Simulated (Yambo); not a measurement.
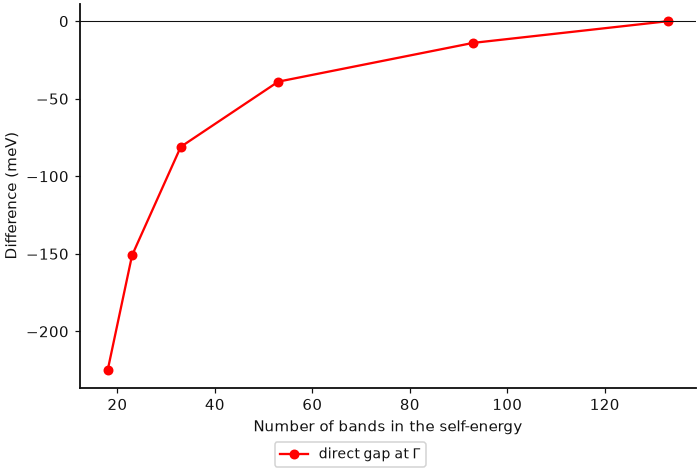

G0W0 gaps of zincblende ZnSe, space group F-43m (No. 216), 2 atoms in the primitive cell (cubic a = 5.668 Å) as the number of bands in the self-energy is raised, all else fixed. The plot shows differences from the last run. Method: PBE, SG15 PBE 1.2, no spin polarisation, no spin-orbit coupling, 4×4×4 k mesh, 952 eV cutoff, fixed occupations (Yambo 5.3.0); in the last run, G0W0 with frequency dependence of W plasmon pole, bands in the response 133, bands in the self-energy 133, cutoff of the response matrix 12 Ry and cutoff of exchange and Vxc 70 Ry.

How well are these gaps converged with the number of bands in the self-energy?

The direct gap at Γ starts −225 meV from the last run and still moves by 14 meV in the last step, from 93 to 133. This holds at the response cutoff of these runs; a larger one needs more bands.

| number of bands in the self-energy | direct gap at Γ (eV) |
| --- | --- |
| 18 | 1.904 |
| 23 | 1.978 |
| 33 | 2.048 |
| 53 | 2.090 |
| 93 | 2.115 |
| 133 | 2.129 |

The k mesh is coarse (spacing up to 0.48 Å⁻¹), so the values aren't converged. Spin-orbit coupling is left out, which matters for Se. The settings that aren't varied aren't converged either.

Run times: 6 timed runs behind this (inputs of 2 atoms) took 10 s to 3.6 min of wall time each (median 20 s), on one thread of Arm Neoverse V2. The hosts were shared, so the times are rough. The ground-state runs before Yambo's aren't counted.
